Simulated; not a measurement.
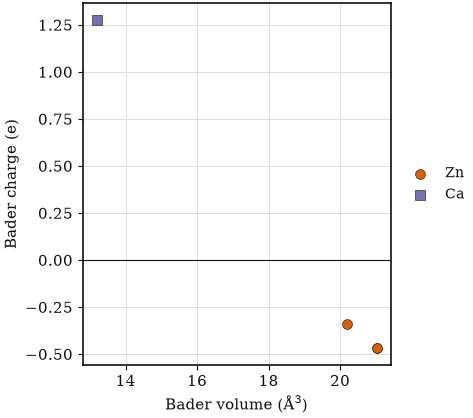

Bader charges of the atoms (positive: electrons lost), against the volumes of their basins.

Input of the run:

```
crystal:
  lattice:
    - [0.0, 3.3533278407, 3.3533278407]
    - [3.3533278407, 0.0, 3.3533278407]
    - [3.3533278407, 3.3533278407, 0.0]
  atoms:
    - { symbol: Ca, position: [0.5, 0.5, 0.5] }
    - { symbol: Zn, position: [0.0, 0.0, 0.0] }
    - { symbol: Zn, position: [0.25, 0.25, 0.25] }
    - { symbol: Zn, position: [0.75, 0.75, 0.75] }
basis:
  ecutwfc: 500
kpoints:
  mp_grid: { grid: [12, 12, 12] }
  band_path:
    path:
      - [[0.0, 0.0, 0.0], [0.5, 0.0, 0.5], [0.625, 0.25, 0.625]]
      - [[0.375, 0.375, 0.75], [0.0, 0.0, 0.0], [0.5, 0.5, 0.5], [0.5, 0.25, 0.75], [0.5, 0.0, 0.5]]
    npoints: 14
hamiltonian:
  xc: r2scan
scf:
  occupations: { method: gaussian, width: 0.1 }
  n_extra_bands: 10
output:
  forces: true
  stress: true
  eigenvalues: true
  populations: true
  dos: { projected: true, de: 0.02, nscf_kmesh: { grid: [18, 18, 18] } }
  bader: true
  write_density: true
  write_potential: true
  elf: true
  volumetric_format: npy
```

Launched with:
```bash
dft run input.yaml --threads 1 --pin off --max-ram 2560MiB --backend cpu --events-out ev --progress --plain --runs-dir out
```

### Which way does charge flow, and how much?

The Bader charges are Ca +1.28 e and Zn from −0.47 to −0.34 e. Electrons move from Ca to Zn, 1.3 e a cell.

### Which atoms take the most room?

Zn has the largest basins, 20.7 Å³ on average, and Ca the smallest, 13.2 Å³.

Timing: the r2SCAN single point behind this (4 atoms in its input) took 77 s of wall time on one thread of Arm Neoverse V2. The host was shared, and the program was a development build.
